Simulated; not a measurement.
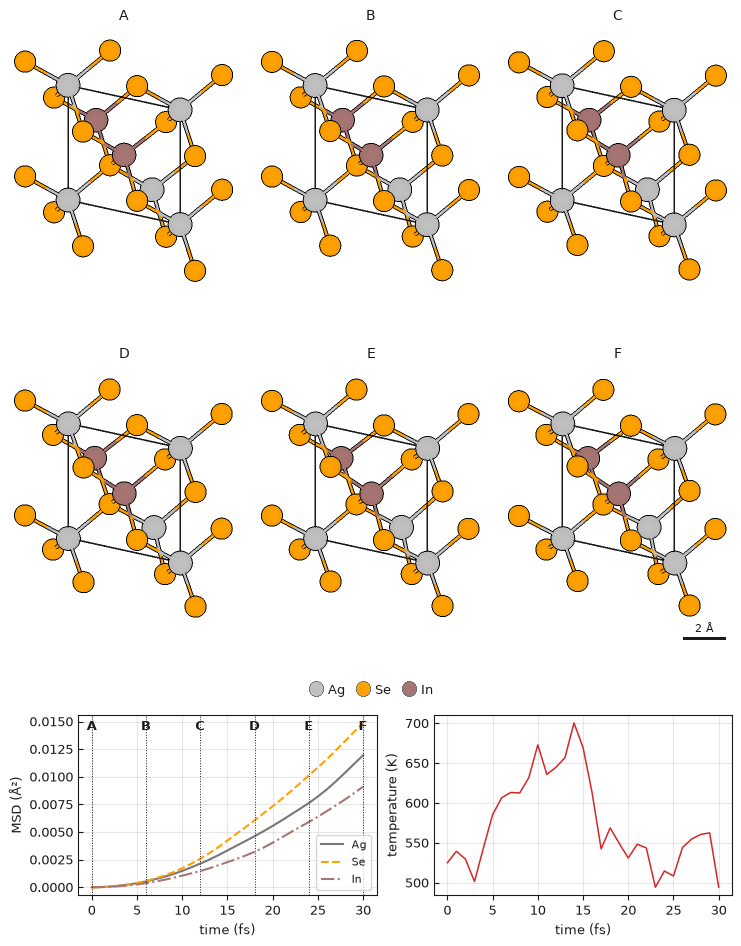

First-principles dynamics of an 8-atom cell of InAgSe₂ (set up in I-42d), 30 fs long. Frames (A at 0 fs, B at 6 fs, C at 12 fs, D at 18 fs, E at 24 fs, F at 30 fs) and the history of the run. The picture is a ball-and-stick view of the simulation cell, seen along the c axis. Bonds to atoms that aren't drawn are left out.

Computed with DFT, PAW plane waves, PBE. Run with plane-wave cutoff 420 eV; k-point mesh 3 × 3 × 3; cold smearing 0.15 eV; Langevin thermostat (NVT); set temperature 600 K; time step 1 fs.

Q: What do the frames and curves show?

A: Root-mean-square distances from the starting positions over the second half, with the common drift of all atoms taken out: Se 0.10 Å, Ag 0.08 Å, In 0.07 Å. The run lasts only 30 fs, too short to tell vibration from diffusion. The mean temperature in the second half is 550 K (standard deviation 42 K). The potential energy still changes at the end, so equilibrium isn't shown. The potential energy in the second half lies on average 15.7 meV per atom above the first frame.

Cost: 7.3 min on 2 threads of Arm Neoverse N1, on a shared host, peak memory 0.81 GiB.
